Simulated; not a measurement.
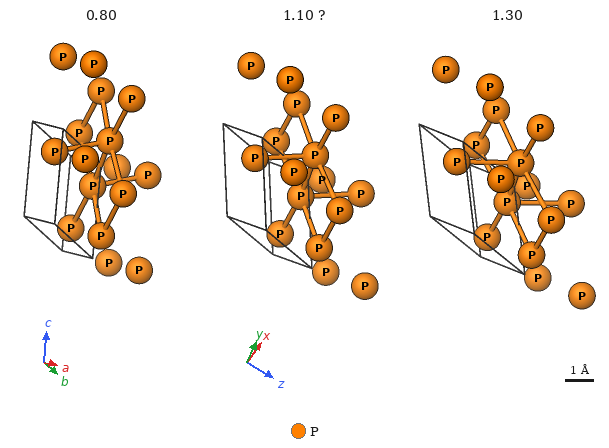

A crystal of P (Imma): the ratio of the cell's length along z to its lengths across, counted as 1 for the reference, is changed at fixed volume (a c/a path), with the atoms kept at their fractional coordinates. x, y and z are the Cartesian axes of the input. A ball-and-stick model of the cell of the calculation, repeated 2 × 2 × 2 with one cell outlined, seen slightly off an axis.

Level of theory: DFT PBEsol+D3(BJ), scalar-relativistic, plane waves, PAW. Set-up: plane-wave cutoff 420 eV; k-point mesh 28 × 28 × 28; occupations gaussian; smearing width 0.15 eV; no spin polarisation. Energies (free energies at the smearing named) are counted from the relaxed crystal.

```tsv
axial ratio over its reference value	E − E(ref) (meV/atom)
0.80	257.4
0.85	146.6
0.92	41.9
0.96	9.7
1.00	0.0
1.05	11.8
1.10	?
1.20	145.1
1.30	282.0
```

**One row is withheld. What is its energy?**

A straight line between the two neighbours gives 56.2 meV/atom. A cubic through the four nearest rows (1.00, 1.05, 1.20, 1.30) gives, with Lagrange weights, (−0.3333)(0.0) + (1.0667)(11.8) + (0.3333)(145.1) + (−0.0667)(282.0) = 42.1 meV/atom. The calculation gives 42.5 meV/atom, so the cubic is 0.4 meV/atom too low and the straight line 13.7 meV/atom too high, as the curve bends upwards here.

The whole profile:

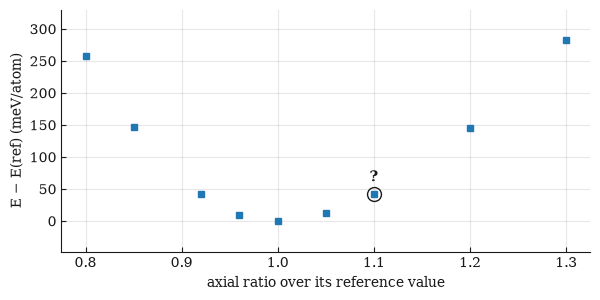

Time and hardware: 9 of the runs behind this (PBEsol+D3(BJ) single point; inputs of 2 atoms) needed 22 to 33 s of wall time each (median 23 s), on one thread of Intel Xeon 6975P-C (Granite Rapids). Launch command: `dft run input.yaml --threads 1 --pin off --max-ram 2560MiB --backend cpu --events-out ev --progress --plain --runs-dir out`. The hosts were shared, so the times are rough. The program was a development build.
